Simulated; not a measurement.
# Run report: Co3Si, band-structure calculation (part 2 of 2)

Continued. System: Co3Si (P6₃/mmc, 8 atoms in the cell). Method: DFT r2SCAN, scalar-relativistic, plane waves, PAW, spin-polarised; cutoff 500 eV, 12×12×10 k-mesh, Gaussian smearing of 0.1 eV, collinear spins. The structure derives from a Materials Project entry.

Geometry of the input (Å; fractional positions):
```
4.9090  0.0000  0.0000
-2.4545  4.2513  0.0000
0.0000  0.0000  4.0577
Co 0.1689  0.3378  0.7500
Co 0.6622  0.8311  0.7500
Co 0.1689  0.8311  0.7500
Co 0.8311  0.6622  0.2500
Co 0.3378  0.1689  0.2500
Co 0.8311  0.1689  0.2500
Si 0.6667  0.3333  0.7500
Si 0.3333  0.6667  0.2500
```

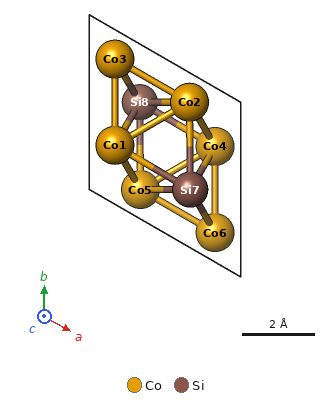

Fig. 1: The structure (ball-and-stick view of the cell of the calculation, along the c axis; atoms are numbered from 1 in the order of the input). An atom can appear more than once, as a periodic image.

### What the program printed, continued
```
SCF iter   1: F=—  HF=-32068.635372 eV  |F-HF|=—  |Δ(HF+E_count)|=         —  Δρ=9.59e-8 (↑8.15e-8 ↓9.59e-8)  dr2=9.18e-12  dr2_τ=7.00e-12  dr2_m=1.25e-12  M=7.879 μB ∫|m|=9.358 μB  ethr=1.00e-12  ⟨swp⟩=1.0  Hψ=66737  notcnv=0
spin=Collinear: Kerker preconditioning applied to the charge; magnetization (m = ρ↑ − ρ↓) channel mixes plain (no charge-response kernel on spin).
SCF iter   2: F=-32068.635372 eV  HF=-32068.635372 eV  |F-HF|=1.09e-11  |Δ(HF+E_count)|=  2.18e-11  Δρ=1.59e-7 (↑1.59e-7 ↓5.17e-8)  dr2=2.44e-11  dr2_τ=5.46e-14  dr2_m=2.87e-12  M=7.879 μB ∫|m|=9.358 μB  ethr=1.00e-12  ⟨swp⟩=1.0  Hψ=46496  notcnv=0
SCF 2 converged in 2 iterations: F = -32068.635372 eV  dr2 = 2.44e-11
  greatest PAW one-centre occupation: 1.004 electrons in one spin orbital (limit 2), on the Co atom at site 0 (counted from 0), in its partial waves of l = 1
WARN: the run takes no state from an SCF along what the orbitals of the run's state read of its open shells (or to have them read: on a GPU, or by another smearing), with 12 of the crystal's symmetry operations given up: the memory left no room for the minimisation of its SCF, so that no field was tried
this state was not tested for a lower state beside it, because the mixer in use, unlike msr1, does not test its closes by its own steps (another_mixer; see scf.mixing.algorithm and scf.lower_state_search)
NSCF: frozen V_eff on 129 k-points
NSCF: frozen V_eff on 296 k-points
SCF converged after 3 iterations
Magnetization: 7.8788 μB (58.9394 up, 51.0606 down)
Absolute magnetization: 9.3620 μB (∫|ρ↑−ρ↓|, with the PAW one-centre terms)
Spin contamination: 0.2329 ħ² per cell (⟨S²⟩ above its minimum at these occupations)
Per-site moments (μB) at R_I (Å): [(1.4261986632494499, 0.9989577185756077), (1.42619866324945, 0.9989577185756077), (1.4261986632494494, 0.9989577185756079), (1.4261986632494497, 0.9989577185756081), (1.42619866324945, 0.9989577185756082), (1.42619866324945, 0.9989577185756081), (-0.08113476493406094, 1.0125100173223764), (-0.08113476493406084, 1.0125100173223764)]
Free energy (F): -32068.635372 eV
Harris-Foulkes:  -32068.635372 eV  (|F-HF|=1.09e-11)
Internal energy: -32068.612783 eV  (E = F + TS)
E sigma→0 (E₀):  -32068.624077 eV
Entropy (-TS):   -0.022588 eV (-2.824 meV/atom)
Fermi energy:    18.348197 eV
--- Per-component energies (eV) ---
  E_band       = -1565.126947
  E_kinetic    = 2825.253185
  E_local      = -19126.578893  (includes V_loc(G=0)·N_el)
  E_nonlocal   = 2794.674292
  E_hartree    = 8201.285063
  E_xc         = -1055.625690
  E_vxc        = -1490.313476  (∫ρ·V_xc dr)
  E_paw        = -10189.322091  (= ΣΔE_a)
  E_vpaw       = -3063.940706  (= ΣTr[D̂ρ^β])
  E_aug_tail   = 0.000212  (compensation charges beyond the density's cutoff)
  E_vtau       = 93.208553  (kinetic-family band-sum trace: ∫τ·v_τ [+ j·A + Jᵃ·Aᵃ] dr)
  E_ewald      = -15516.374758
  E_core_change = -1.924103  (= ΣΔE_core)
  E_smearing   = -0.022588  (= −TS)
  E_closure    = 0.000000  (closes the sum)
  Σ components = -32068.635372   (vs F -32068.635372, Δ=0.00e0)
--- Forces (eV/Å), atoms counted from 1 ---
  atom   1  Co     0.00000000     0.00118742    -0.00000000
  atom   2  Co    -0.00102834    -0.00059371     0.00000000
  atom   3  Co     0.00102834    -0.00059371     0.00000000
  atom   4  Co    -0.00000000    -0.00118742     0.00000000
  atom   5  Co     0.00102834     0.00059371    -0.00000000
  atom   6  Co    -0.00102834     0.00059371    -0.00000000
  atom   7  Si     0.00000000     0.00000000    -0.00000000
  atom   8  Si    -0.00000000    -0.00000000     0.00000000
  max |Σ_I F_I| component: 2.32e-17 eV/Å
--- Stress (GPa, compression-positive) ---
       -0.027457       0.000000       0.000000
       -0.000000      -0.027457       0.000000
        0.000000       0.000000       0.020988
  P = ⅓ Tr σ = -0.0113 GPa (-0.113 kbar)
--- Band table (eV; the first three rows and the last of 228) ---
  k-point 0 ↑: bands = ["-81.5661", "-81.5299", "-81.5247", "-81.5247", "-81.5072", "-81.5072", "-43.7379", "-43.6513", "-43.6513", "-43.6013", "-43.5516", "-43.5462", "-43.5462", "-43.5195", "-43.3761", "-43.3761", "-43.3487", "-43.3487", "-43.0797", "-43.0797", "-43.0303", "-43.0303", "-43.0094", "-42.9324", "5.5264", "9.4251", "12.1617", "12.9389", "12.9389", "13.0492", "13.0492", "13.0568", "13.0644", "13.6357", "13.6357", "13.7634", "13.7634", "13.8927", "14.9582", "14.9582", "15.0287", "15.1114", "15.1405", "15.3041", "15.3041", "16.1401", "16.1401", "16.2697", "16.2697", "16.4042", "16.4042", "16.4750", "16.4750", "17.1938", "17.2522", "17.4375", "17.5814", "18.1311", "18.1311", "18.3024", "19.3112", "19.3112", "20.9301", "22.1575", "24.8323", "24.8323", "25.7586", "25.7586", "26.3641", "26.7800", "26.7800", "27.0564", "28.8978", "28.9341", "28.9341"]
  k-point 1 ↑: bands = ["-81.5652", "-81.5308", "-81.5243", "-81.5243", "-81.5076", "-81.5076", "-43.7337", "-43.6498", "-43.6498", "-43.6024", "-43.5518", "-43.5503", "-43.5503", "-43.5226", "-43.3747", "-43.3747", "-43.3489", "-43.3489", "-43.0778", "-43.0778", "-43.0308", "-43.0308", "-43.0075", "-42.9343", "5.6173", "9.3539", "12.2530", "12.8784", "12.9591", "12.9753", "12.9753", "13.0342", "13.0342", "13.6694", "13.6694", "13.7858", "13.7858", "13.9253", "14.9646", "15.0639", "15.0639", "15.0724", "15.2776", "15.2776", "15.2995", "16.1233", "16.1233", "16.1987", "16.1987", "16.4150", "16.4150", "16.5175", "16.5175", "17.1218", "17.1731", "17.4484", "17.5787", "18.0370", "18.0370", "18.2836", "19.2227", "19.2227", "21.4175", "21.8924", "24.5073", "24.5073", "25.3045", "25.3045", "26.2263", "26.8802", "27.1657", "27.1657", "29.5790", "29.5790", "29.8482"]
  k-point 2 ↑: bands = ["-81.5626", "-81.5333", "-81.5230", "-81.5230", "-81.5088", "-81.5088", "-43.7213", "-43.6452", "-43.6452", "-43.6064", "-43.5613", "-43.5613", "-43.5524", "-43.5307", "-43.3710", "-43.3710", "-43.3497", "-43.3497", "-43.0726", "-43.0726", "-43.0325", "-43.0325", "-43.0021", "-42.9398", "5.8856", "9.1357", "12.3286", "12.5126", "12.8470", "13.0059", "13.0059", "13.0518", "13.0518", "13.7661", "13.7661", "13.8744", "13.8744", "13.9809", "14.6688", "15.2012", "15.2128", "15.2128", "15.3537", "15.3537", "15.6754", "16.0701", "16.0701", "16.0738", "16.0738", "16.4502", "16.4502", "16.5576", "16.5576", "16.9301", "16.9805", "17.4674", "17.5709", "17.7743", "17.7743", "18.2216", "18.9557", "18.9557", "21.4225", "22.5732", "23.9491", "23.9491", "24.5195", "24.5195", "25.0806", "27.9574", "27.9574", "28.1169", "30.9102", "30.9102", "31.4008"]
  k-point 113 ↓: bands = ["-79.2794", "-79.2794", "-79.2729", "-79.2729", "-79.2585", "-79.2585", "-41.2461", "-41.2461", "-41.2286", "-41.2286", "-41.2048", "-41.2048", "-41.1470", "-41.1470", "-41.1395", "-41.1395", "-41.0958", "-41.0958", "-41.0693", "-41.0693", "-41.0485", "-41.0485", "-41.0155", "-41.0155", "8.5640", "8.5640", "10.7627", "10.7627", "12.0279", "12.0279", "14.5098", "14.5098", "14.6461", "14.6461", "15.6231", "15.6231", "15.7352", "15.7352", "16.1558", "16.1558", "16.4559", "16.4559", "16.9546", "16.9546", "17.2043", "17.2043", "17.6007", "17.6007", "17.9756", "17.9756", "18.3293", "18.3293", "18.7072", "18.7072", "18.9613", "18.9613", "19.0844", "19.0844", "19.1225", "19.1225", "21.7393", "21.7393", "23.4794", "23.4794", "24.3803", "24.3803", "27.6930", "27.6930", "28.2697", "28.2697", "29.6014", "29.6014", "30.6640", "30.6640", "32.1349"]
--- Löwdin populations: 8 sites ---
  site symbol       q [e]    m [muB]
     0     Co     16.6015     1.4078
     1     Co     16.6015     1.4078
     2     Co     16.6015     1.4078
     3     Co     16.6015     1.4078
     4     Co     16.6015     1.4078
     5     Co     16.6015     1.4078
     6     Si      4.5224    -0.1297
     7     Si      4.5224    -0.1297
  spilling = 0.012239 (of n_electrons = 110.000000)
--- Bader charges: 8 sites ---
  site symbol  charge [e]  shift [e]    m [muB]
     0     Co     -0.0635     0.0004     1.3668
     1     Co     -0.0635     0.0004     1.3668
     2     Co     -0.0635     0.0004     1.3668
     3     Co     -0.0635     0.0004     1.3668
     4     Co     -0.0634     0.0004     1.3668
     5     Co     -0.0635     0.0004     1.3668
     6     Si      0.1904     0.0012    -0.1609
     7     Si      0.1904     0.0012    -0.1609
  estimated error of the sums over rays = 5.4e-4 e
```

### File bader_charges.tsv
```
# site	symbol	x_ang	y_ang	z_ang	partial_charge_e	electrons	volume_ang3	relative_density_drop	shared_charge_e	partial_wave_shift_e	spin_moment_mub
# quadrature_error_electrons = 5.4e-4
0	Co	0.0000	1.4360	3.0433	-0.06345	27.06345	10.38	-	-0.06345	0.00041	1.36678
1	Co	1.2109	3.5333	3.0433	-0.06346	27.06346	10.38	-	-0.06346	0.00041	1.36678
2	Co	-1.2109	3.5333	3.0433	-0.06346	27.06346	10.38	-	-0.06346	0.00041	1.36678
3	Co	2.4545	2.8153	1.0144	-0.06346	27.06346	10.38	-	-0.06346	0.00041	1.36678
4	Co	1.2436	0.7180	1.0144	-0.06344	27.06344	10.38	-	-0.06344	0.00041	1.36678
5	Co	3.6654	0.7180	1.0144	-0.06346	27.06346	10.38	-	-0.06346	0.00041	1.36678
6	Si	2.4545	1.4171	3.0433	0.19038	13.80962	11.21	-	0.19038	0.00122	-0.16093
7	Si	0.0000	2.8342	1.0144	0.19036	13.80964	11.21	-	0.19036	0.00122	-0.16093
```

### File populations.tsv
```
# site	symbol	l	j	q_up	q_dn
# orbitals = lowdin
# n_electrons = 110.000000
# spilling = 0.012239
0	Co	0_3S	-	0.989339	0.989837
0	Co	0_4S	-	0.355289	0.371776
0	Co	1_3P	-	2.997921	2.997999
0	Co	2_3D	-	4.662109	3.237219
1	Co	0_3S	-	0.989339	0.989837
1	Co	0_4S	-	0.355289	0.371776
1	Co	1_3P	-	2.997921	2.997999
1	Co	2_3D	-	4.662109	3.237219
2	Co	0_3S	-	0.989339	0.989837
2	Co	0_4S	-	0.355289	0.371776
2	Co	1_3P	-	2.997921	2.997999
2	Co	2_3D	-	4.662109	3.237219
3	Co	0_3S	-	0.989339	0.989837
3	Co	0_4S	-	0.355289	0.371776
3	Co	1_3P	-	2.997921	2.997999
3	Co	2_3D	-	4.662109	3.237219
4	Co	0_3S	-	0.989339	0.989837
4	Co	0_4S	-	0.355289	0.371776
4	Co	1_3P	-	2.997921	2.997999
4	Co	2_3D	-	4.662109	3.237219
5	Co	0_3S	-	0.989339	0.989837
5	Co	0_4S	-	0.355289	0.371776
5	Co	1_3P	-	2.997921	2.997999
5	Co	2_3D	-	4.662109	3.237219
6	Si	0_3S	-	0.678951	0.678667
6	Si	1_3P	-	1.517404	1.647340
7	Si	0_3S	-	0.678951	0.678667
7	Si	1_3P	-	1.517404	1.647340
```

### Summary

- outcome: converged
- space group (tolerance 0.01 Å): P6₃/mmc (194)
- electrons treated: 110
- free energy: −32068.6354 eV
- Fermi energy: 18.348 eV
- gap on the k-point mesh: none (metallic)
- net moment of the cell: 7.88 μB
- integrated absolute moment: 9.36 μB
- pressure: −0.01 GPa
- largest force (length of the vector): 0.001 eV/Å
- hardware: 2 threads of Arm Neoverse V1, 24 GiB of memory available, shared host
- wall time: 7 min (CPU time 14 min)
- peak memory: 2.1 GiB

### Notes

The electronic state found may not be the lowest one. Notes on the run: the search outside the symmetry group is no proof of a minimum; no lower state was ruled out.
